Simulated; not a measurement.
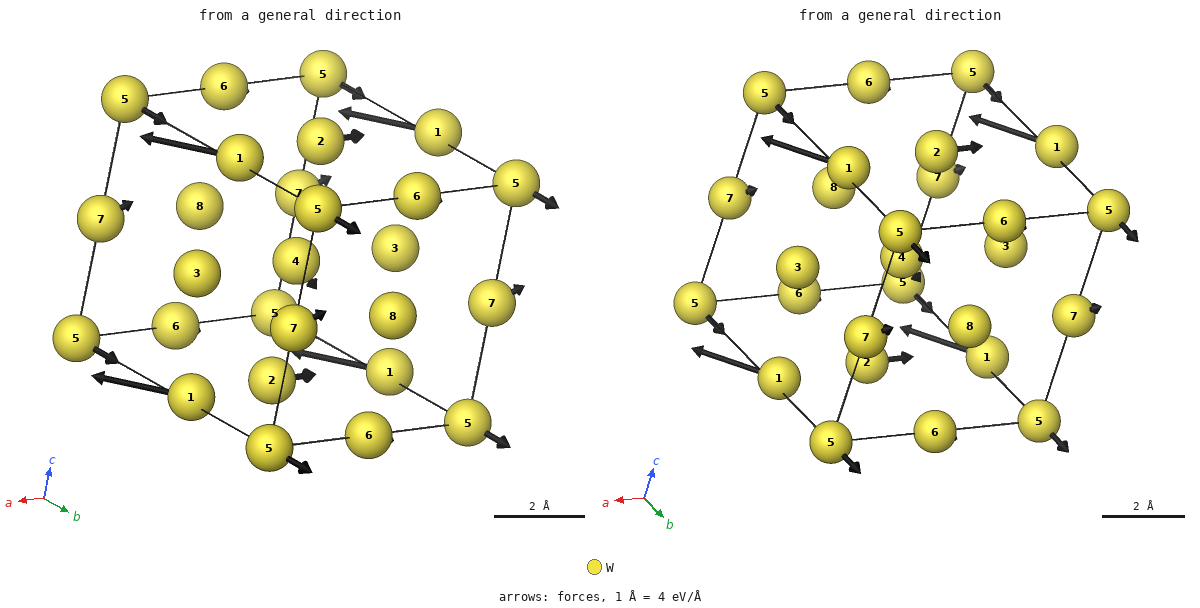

The crystal in a spheres-only representation, seen from two general directions. The lines enclose the simulation cell; boundary atoms appear with their images. The arrows are the computed forces on the atoms.

System: W. The calculation used DFT PBE, scalar-relativistic, plane waves, PAW, with a 420 eV plane-wave basis, a 14×14×14 grid in reciprocal space, Gaussian smearing of 0.15 eV, no spin polarisation.

Q: Has this structure been optimised to equilibrium?

A: No. The atoms still feel forces of up to about 7.2 eV/Å, far above a usual threshold of 0.01 to 0.03 eV/Å.

Q: Which atom has the biggest force on it?

A: W1, about 7.2 eV/Å.

The structure was taken from a measured structure from the Crystallography Open Database. The cell was then strained or its atoms displaced on purpose. It went into a calculation with the program.

Time and hardware: the PBE single point behind this (8 atoms in its input) needed 82 s (wall time) on 2 threads of AMD EPYC 7R43 (Zen 3), with a peak memory of 2.4 GiB. The host was shared with other jobs. The program was a development build.
